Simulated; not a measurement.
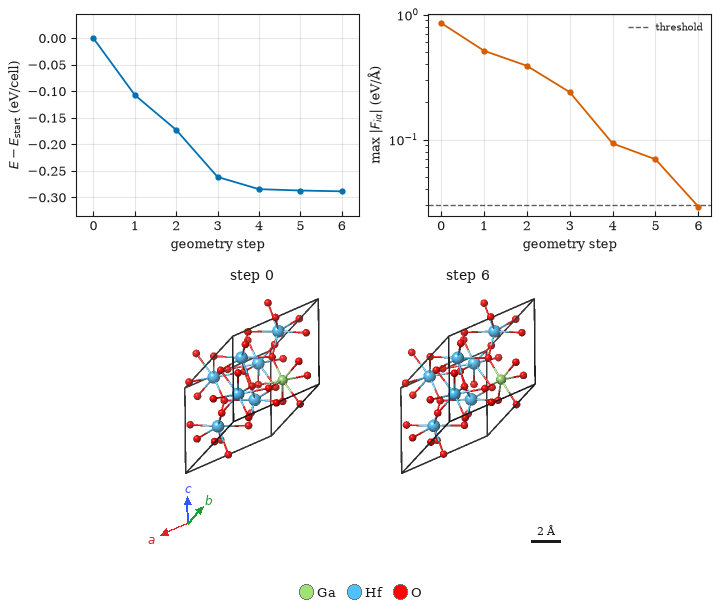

First and last geometry of a relaxation of a defect cell of composition Hf₇GaO₁₆, with the history of the run. Style: ball-and-stick. Shown: the cell of the calculation (origin shifted), from a free direction.

Theory: DFT PBEsol, scalar-relativistic, plane waves, PAW. Settings: plane-wave cutoff 420 eV; k-point mesh 2 × 2 × 2; occupations gaussian; smearing width 0.02 eV; mesh shifted by (0.5, 0.5, 0.5); collinear spin; atoms relaxed in a fixed cell; force threshold 0.03 eV/Å; at most 40 steps.

Read the history and describe the run.

Answer. It converged. The energy falls by 0.288 eV per cell of the calculation in 6 geometry steps. The largest force component goes from 0.86 to 0.029 eV/Å. The largest move is that of an O atom, 0.27 Å along [2 −1 1]. By element the largest moves are O 0.27 Å, Ga 0.19 Å, Hf 0.06 Å. The cell doesn't change. Among the contacts that change: Ga–O 2.228 → 2.676 Å, Hf–O 2.231 → 2.401 Å, Ga–O 2.049 → 1.916 Å, Hf–O 2.049 → 2.154 Å. Bond angles that change, for instance: Ga–O–Hf 108.1° → 118.2°, O–Ga–O 153.1° → 162.6°, O–Ga–O 116.2° → 107.7°.

```csv
step,"E − E(0), meV/atom","largest force component, eV/Å"
0,0.00,0.8597
1,-4.46,0.5150
2,-7.20,0.3901
3,-10.89,0.2399
4,-11.85,0.0932
5,-11.95,0.0695
6,-12.02,0.0290
```

Limits of the set-up: the k-point mesh may be coarse for a cell with partly filled bands; the periodic images lie only 6.7 Å apart, so the values are limited by the cell's size.

The PBEsol relaxation behind this (24 atoms in its input) took 1.9 min on 8 threads of Arm Neoverse V2, with a peak memory of 2 GiB. The command was `dft run input.yaml --threads 8 --pin off --max-ram 16384MiB --backend cpu --events-out ev --progress --plain --runs-dir out`. The host was shared, so the time is rough. The program was a development build.
